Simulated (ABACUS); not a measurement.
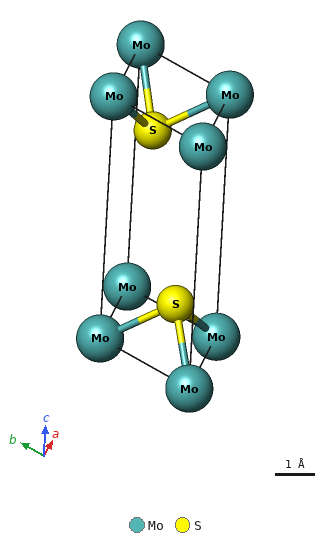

The input geometry (ball-and-stick view of the reduced cell, seen at an oblique angle). Near neighbours in the crystal (not all of them lie inside the picture): Mo has 6 S at 2.34 to 2.43 Å; S has 3 Mo at 2.34 to 2.43 Å.

**Single-point calculation of MoS₂ (part 1 of 2)**

The run: single-point calculation of MoS₂ (P1, 3 atoms in the cell). Method and program: Kohn-Sham DFT of a periodic cell, PBE, PseudoDojo NC SR 0.4.1 PBE standard, no spin polarisation (ABACUS 3.10.1).

The structure derives from an entry of the Crystallography Open Database. It belongs to a series of runs on one base structure; here: atoms moved at random by about 0.05 A.

### What the program printed
```
ABACUS v3.10.1

               Atomic-orbital Based Ab-initio Computation at UStc

 ------------------------------------------------------------------------------------

 READING GENERAL INFORMATION
                           global_out_dir = OUT.MoS2/
                           global_in_card = INPUT
                               pseudo_dir = ./
                              orbital_dir =
                                    DSIZE = 4
                                    GSIZE = 1

 READING UNITCELL INFORMATION
                                    ntype = 2
                  lattice constant (Bohr) = 1.88973
              lattice constant (Angstrom) = 1

 READING ATOM TYPE 1
                               atom label = Mo
                      L=0, number of zeta = 1
                      L=1, number of zeta = 1
                      L=2, number of zeta = 1
             number of atom for this type = 1

 READING ATOM TYPE 2
                               atom label = S
                      L=0, number of zeta = 1
                      L=1, number of zeta = 1
                      L=2, number of zeta = 1
             number of atom for this type = 2

                        TOTAL ATOM NUMBER = 3
DIRECT COORDINATES
    atom                   x                   y                   z     mag                  vx                  vy                  vz
taud_Mo1            0.0052620000        0.9884720000        0.0065370000  0.0000        0.0000000000        0.0000000000        0.0000000000
taud_S1            0.2490960000        0.2571700000        0.2399380000  0.0000        0.0000000000        0.0000000000        0.0000000000
taud_S2            0.7417570000        0.7326440000        0.7698040000  0.0000        0.0000000000        0.0000000000        0.0000000000

                          Volume (Bohr^3) = 359.349
                             Volume (A^3) = 53.2499

 Lattice vectors: (Cartesian coordinate: in unit of a_0)
              +1.5855           +0.915389              +6.115
              -1.5855           +0.915389              +6.115
                   +0            -1.83078              +6.115
 Reciprocal vectors: (Cartesian coordinate: in unit of 2 pi/a_0)
            +0.315358           +0.182072          +0.0545108
            -0.315358           +0.182072          +0.0545108
                   +0           -0.364144          +0.0545108
 The esolver type has been set to : ksdft_pw

                PAO radial cut off (Bohr) = 10

 Read in pseudopotential file is Mo.upf
                     pseudopotential type = NC
          exchange-correlation functional = PBE
                 nonlocal core correction = 1
                        valence electrons = 14
                                     lmax = 2
                           number of zeta = 4
                     number of projectors = 6
                           L of projector = 0
                           L of projector = 0
                           L of projector = 1
                           L of projector = 1
                           L of projector = 2
                           L of projector = 2
                PAO radial cut off (Bohr) = 10

 Read in pseudopotential file is S.upf
                     pseudopotential type = NC
          exchange-correlation functional = PBE
                 nonlocal core correction = 1
                        valence electrons = 6
                                     lmax = 2
                           number of zeta = 2
                     number of projectors = 6
                           L of projector = 0
                           L of projector = 0
                           L of projector = 1
                           L of projector = 1
                           L of projector = 2
                           L of projector = 2
     initial pseudo atomic orbital number = 18

 SETUP THE ELECTRONS NUMBER
            electron number of element Mo = 14
      total electron number of element Mo = 14
             electron number of element S = 6
       total electron number of element S = 12
            AUTOSET number of electrons:  = 26
                           occupied bands = 13
                                   NBANDS = 17
                                   NLOCAL = 27

%%%%%%%%%%%%%%%%%%%%%%%%%%%%%%%%%%%%%%%%%%%%%%%%%%%%%%%%%%%%%%%%%%%%%%%%%%%%%%%%%%%%%%%%%%%%%%%%%%%%%%%%%%
 Warning: the number of valence electrons in pseudopotential > 6 for Mo: [Kr] 4d5 5s1
 Pseudopotentials with additional electrons can yield (more) accurate outcomes, but may be less efficient.
 If you're confident that your chosen pseudopotential is appropriate, you can safely ignore this warning.
%%%%%%%%%%%%%%%%%%%%%%%%%%%%%%%%%%%%%%%%%%%%%%%%%%%%%%%%%%%%%%%%%%%%%%%%%%%%%%%%%%%%%%%%%%%%%%%%%%%%%%%%%%

 SETUP THE PLANE WAVE BASIS
 energy cutoff for charge/potential (unit:Ry) = 324
            fft grid for charge/potential = [ 72, 72, 72 ]
                        fft grid division = [ 1, 1, 1 ]
        big fft grid for charge/potential = [ 72, 72, 72 ]
                                     nbxx = 93312
                                     nrxx = 93312

 SETUP PLANE WAVES FOR CHARGE/POTENTIAL
                    number of plane waves = 35377
                         number of sticks = 1811

 PARALLEL PW FOR CHARGE/POTENTIAL
     PROC   COLUMNS(POT)             PW
        1            453           8845
        2            452           8844
        3            453           8844
        4            453           8844
 --------------- sum -------------------
        4           1811          35377
                            number of |g| = 2543
                                  max |g| = 29.2803
                                  min |g| = 0.106971

----------- Double Check Mixing Parameters Begin ------------
mixing_type: broyden
mixing_beta: 0.7
mixing_gg0: 1
mixing_gg0_min: 0.1
mixing_ndim: 8
----------- Double Check Mixing Parameters End ------------

 LATTICE VECTORS: (CARTESIAN COORDINATE: IN UNIT OF A0)
              +1.5855           +0.915389              +6.115
              -1.5855           +0.915389              +6.115
                   +0            -1.83078              +6.115
                       right hand lattice = 1
                                   NORM_A = 6.38318
                                   NORM_B = 6.38318
                                   NORM_C = 6.38318
                           ALPHA (DEGREE) = 28.7642
                           BETA  (DEGREE) = 28.7642
                           GAMMA (DEGREE) = 28.7642

 The lattice vectors have been changed (STRU_SIMPLE.cif)

(for optimal symmetric configuration:)
                             BRAVAIS TYPE = 7
                     BRAVAIS LATTICE NAME = 07. Rhombohedral (Trigonal) cell
                                    ibrav = 7
                                    IBRAV = 7
                                  BRAVAIS = TRIGONAL (RHOMBOEDRIC) CELL
                       LATTICE CONSTANT A = 6.38318
                               COS(ALPHA) = 0.876607
Original cell was already a primitive cell.
                        ROTATION MATRICES = 12
              PURE POINT GROUP OPERATIONS = 1
                   SPACE GROUP OPERATIONS = 1
                              POINT GROUP = C_1
               POINT GROUP IN SPACE GROUP = C_1

 SETUP K-POINTS
                                    nspin = 1
                   Input type of k points = Monkhorst-Pack(Gamma)
                                   nkstot = 1000
                       right hand lattice = 1
(for reciprocal lattice: )
                             BRAVAIS TYPE = 7
                     BRAVAIS LATTICE NAME = 07. Rhombohedral (Trigonal) cell
                                    ibrav = 7
                       right hand lattice = 1
(for k-lattice: )
                             BRAVAIS TYPE = 7
                     BRAVAIS LATTICE NAME = 07. Rhombohedral (Trigonal) cell
                                    ibrav = 7
                       right hand lattice = 1
                        ROTATION MATRICES = 12
                               nkstot_ibz = 504
K-POINTS REDUCTION ACCORDING TO SYMMETRY
     IBZ    DIRECT_X    DIRECT_Y    DIRECT_Z  WEIGHT  ibz2bz
       1  0.00000000  0.00000000  0.00000000  0.0010       0
       2  0.10000000  0.00000000  0.00000000  0.0020       1
       3  0.20000000  0.00000000  0.00000000  0.0020       2
       4  0.30000000  0.00000000  0.00000000  0.0020       3
       5  0.40000000  0.00000000  0.00000000  0.0020       4
       6  0.50000000  0.00000000  0.00000000  0.0010       5
       7  0.00000000  0.10000000  0.00000000  0.0020      10
       8  0.10000000  0.10000000  0.00000000  0.0020      11
       9  0.20000000  0.10000000  0.00000000  0.0020      12
      10  0.30000000  0.10000000  0.00000000  0.0020      13
      11  0.40000000  0.10000000  0.00000000  0.0020      14
      12  0.50000000  0.10000000  0.00000000  0.0020      15
      13  0.40000000 -0.10000000  0.00000000  0.0020      16
      14  0.30000000 -0.10000000  0.00000000  0.0020      17
      15  0.20000000 -0.10000000  0.00000000  0.0020      18
      16 -0.10000000  0.10000000  0.00000000  0.0020      19
      17  0.00000000  0.20000000  0.00000000  0.0020      20
      18  0.10000000  0.20000000  0.00000000  0.0020      21
      19  0.20000000  0.20000000  0.00000000  0.0020      22
      20  0.30000000  0.20000000  0.00000000  0.0020      23
      21  0.40000000  0.20000000  0.00000000  0.0020      24
      22  0.50000000  0.20000000  0.00000000  0.0020      25
      23  0.40000000 -0.20000000  0.00000000  0.0020      26
      24  0.30000000 -0.20000000  0.00000000  0.0020      27
      25 -0.20000000  0.20000000  0.00000000  0.0020      28
      26 -0.10000000  0.20000000  0.00000000  0.0020      29
      27  0.00000000  0.30000000  0.00000000  0.0020      30
      28  0.10000000  0.30000000  0.00000000  0.0020      31
      29  0.20000000  0.30000000  0.00000000  0.0020      32
      30  0.30000000  0.30000000  0.00000000  0.0020      33
[... 474 further k points ...]

                               nkstot now = 504
[... K-POINTS DIRECT COORDINATES: 504 rows ...]

           k-point number in this process = 504
       minimum distributed K point number = 504
[... stars of the k points ...]

[... K-POINTS CARTESIAN COORDINATES: 504 rows ...]

[... K-POINTS DIRECT COORDINATES: 504 rows ...]

 SETUP PLANE WAVES FOR WAVE FUNCTIONS
     energy cutoff for wavefunc (unit:Ry) = 81
              fft grid for wave functions = [ 72, 72, 72 ]
                    number of plane waves = 6193
                         number of sticks = 565

 PARALLEL PW FOR WAVE FUNCTIONS
     PROC   COLUMNS(POT)             PW
        1            141           1548
        2            141           1548
        3            142           1549
        4            141           1548
 --------------- sum -------------------
        4            565           6193

 SETUP NONLOCAL PSEUDOPOTENTIALS IN PLANE WAVE BASIS
 Mo non-local projectors:
 projector 1 L=0
 projector 2 L=0
 projector 3 L=1
 projector 4 L=1
 projector 5 L=2
 projector 6 L=2
 S non-local projectors:
 projector 1 L=0
 projector 2 L=0
 projector 3 L=1
 projector 4 L=1
 projector 5 L=2
 projector 6 L=2
      TOTAL NUMBER OF NONLOCAL PROJECTORS = 54

 Init Non-Local PseudoPotential table :
 Init Non-Local-Pseudopotential done.

                                     npwx = 1133

 Make real space PAO into reciprocal space.
       max mesh points in Pseudopotential = 1001
     dq(describe PAO in reciprocal space) = 0.01
                                    max q = 1084

 number of pseudo atomic orbitals for Mo is 4
WARNING: norm of atomic wavefunction # 3 of atomic type Mo is 0.999963, renormalized
WARNING: norm of atomic wavefunction # 4 of atomic type Mo is 0.999469, renormalized

 number of pseudo atomic orbitals for S is 2
WARNING: norm of atomic wavefunction # 2 of atomic type S is 0.999996, renormalized

 -------------------------------------------
 SELF-CONSISTENT
 -------------------------------------------
                                 init_chg = atomic

 PW ALGORITHM --------------- ION=   1  ELEC=   1--------------------------------

 Density error is 0.493717984223
                          Error Threshold = 0.01
----------------------------------------------------------
     Energy           Rydberg                 eV
----------------------------------------------------------
 E_KohnSham     -184.5983725478      -2511.5897081774
 E_Harris       -191.0979797006      -2600.0214002166
 E_Fermi        0.8612809539         11.7183285520
----------------------------------------------------------

 PW ALGORITHM --------------- ION=   1  ELEC=   2--------------------------------

 Density error is 2.56244467064
                          Error Threshold = 0.00189891532393
----------------------------------------------------------
     Energy           Rydberg                 eV
----------------------------------------------------------
 E_KohnSham     -184.4295979126      -2509.2934114596
 E_Harris       -166.7838992049      -2269.2113638443
 E_Fermi        0.7451612313         10.1384386737
----------------------------------------------------------

 PW ALGORITHM --------------- ION=   1  ELEC=   3--------------------------------

 Density error is 0.0856162122141
                          Error Threshold = 0.00189891532393
----------------------------------------------------------
     Energy           Rydberg                 eV
----------------------------------------------------------
 E_KohnSham     -184.8225550778      -2514.6398679773
 E_Harris       -188.0957664069      -2559.1741928102
 E_Fermi        0.8461655332         11.5126727026
----------------------------------------------------------

 PW ALGORITHM --------------- ION=   1  ELEC=   4--------------------------------

 Density error is 0.00340725471639
                          Error Threshold = 0.0003292931239
----------------------------------------------------------
     Energy           Rydberg                 eV
```

Timing: the PBE single point behind this (3 atoms in its input) needed 14 min (wall time) on 4 MPI ranks of Intel Xeon Platinum 8259CL (Skylake/Cascade Lake). Command: `OMP_NUM_THREADS=1 mpirun -np 4 abacus > log`. The host was shared with other jobs, which can slow a run.
